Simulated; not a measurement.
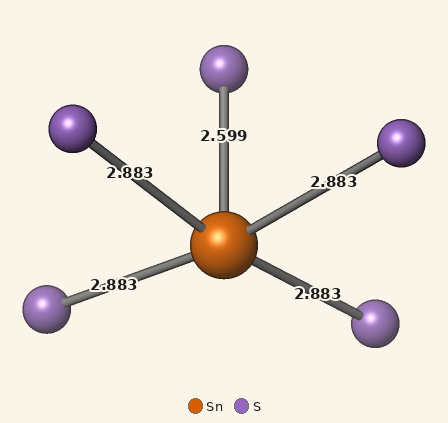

The surroundings of site Sn1 (at 0.500, 0.623, 0.250) in SnS in space group Cmcm, with bond lengths in Å.

The cell is taken from coordinates from a relaxation with DFT, PBE-D4, plane waves, PAW.

```
Sn S
1.0
     4.05389    0.00000    0.00000
     0.00000   11.35509    0.00000
     0.00000    0.00000    4.06218
Sn S
4 4
Direct
  0.50000 0.62332 0.25000
  0.00000 0.87668 0.75000
  0.00000 0.12332 0.25000
  0.50000 0.37668 0.75000
  0.50000 0.85217 0.25000
  0.00000 0.64783 0.75000
  0.00000 0.35217 0.25000
  0.50000 0.14783 0.75000
```

Bond valence s = exp((R0 − d)/b), R0 fitted to published crystal structures with b = 0.37 Å; R0 in Å: Sn2+–S 2.433; Sn4+–S 2.390.

Question: Which oxidation state of Sn do these bonds support?

Answer: With the Sn2+ parameters the computed sum is 1 × 0.638 + 4 × 0.296 = 1.82. With the Sn4+ parameters the computed sum is 1 × 0.568 + 4 × 0.264 = 1.62. The sum matches its own assumption best for Sn2+, which also balances the formula's charge.

Question: And over the whole structure?

Answer:
| site | x, y, z | formal valence | bond-valence sum | difference |
| --- | --- | --- | --- | --- |
| Sn1 | 0.500, 0.623, 0.250 | +2 | 1.90 | -0.10 |
| S1 | 0.500, 0.852, 0.250 | −2 | 1.90 | -0.10 |

These sums include all anions within 5 Å. The global instability index (root mean square of the differences over all atoms) is 0.10 v.u.: moderate strain, common in real structures. Cells relaxed with PBE tend to have slightly long bonds, which would lower such sums; a cell held at other lengths needn't follow.

Timing: the PBE-D4 relaxation behind this (4 atoms in its input) took 4 s of wall time on 4 threads of Arm Neoverse V1, with a peak memory of 0.46 GiB. Launch command: `dft run input.yaml --threads 4 --pin off --max-ram 7372MiB --backend cpu --events-out ev --progress --plain --runs-dir out`. The host was shared, so the time is rough. The program was a development build.
